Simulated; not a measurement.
System CdO (space group P6_3mc, No. 186); source of the atomic positions: the geometry relaxed at fixed volume with the program, DFT PBE, scalar-relativistic, plane waves, PAW.

```cif
data_structure
_symmetry_space_group_name_H-M 'P6_3mc'
_symmetry_Int_Tables_number 186
_cell_length_a 3.6997
_cell_length_b 3.6997
_cell_length_c 5.8745
_cell_angle_alpha 90.000
_cell_angle_beta 90.000
_cell_angle_gamma 120.000
_cell_volume 69.63
loop_
_atom_site_label
_atom_site_type_symbol
_atom_site_symmetry_multiplicity
_atom_site_Wyckoff_symbol
_atom_site_fract_x
_atom_site_fract_y
_atom_site_fract_z
_atom_site_occupancy
Cd1 Cd 2 b 0.66667 0.33333 0.50019 1
O1 O 2 b 0.66667 0.33333 0.88471 1
```

Bonds are taken as Cd–O below 2.5 Å; no other contact counts. The graph is simplified in the usual way: terminal and isolated atoms are pruned, two-connected atoms become edges.

What net does this leave?

The result is a uninodal 4-connected, three-periodic net: Cd and O are 4-connected nodes. It is the lon net, known from lonsdaleite, wurtzite and tridymite. It is a single net, without interpenetration.

```csv
node,links,point symbol,coordination sequence
Cd and O,4,6^6,4 12 25 44 67
```

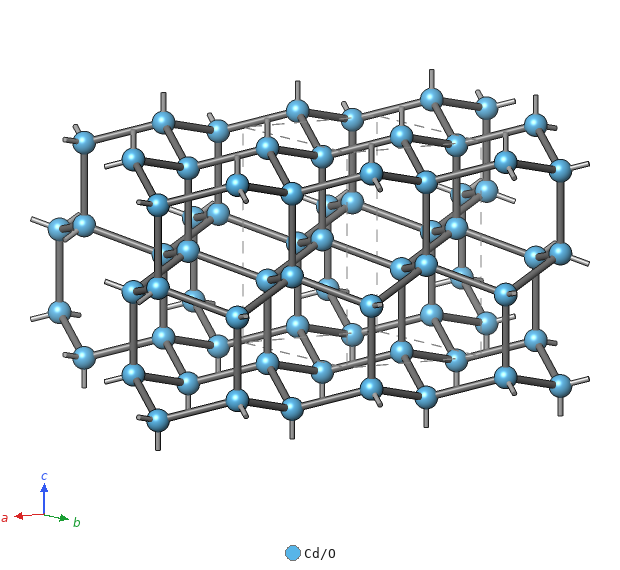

Nodes are coloured by topological kind. Edges to nodes outside the piece are drawn as stubs.

Timing: the PBE fixed-volume relaxation behind this (4 atoms in its input) took 2.8 min of wall time on one thread of Arm Neoverse N1. The command was `dft run input.yaml --threads 1 --pin off --max-ram 2560MiB --backend cpu --events-out ev --progress --plain --runs-dir out`. The host was shared with other jobs. The program was a development build.
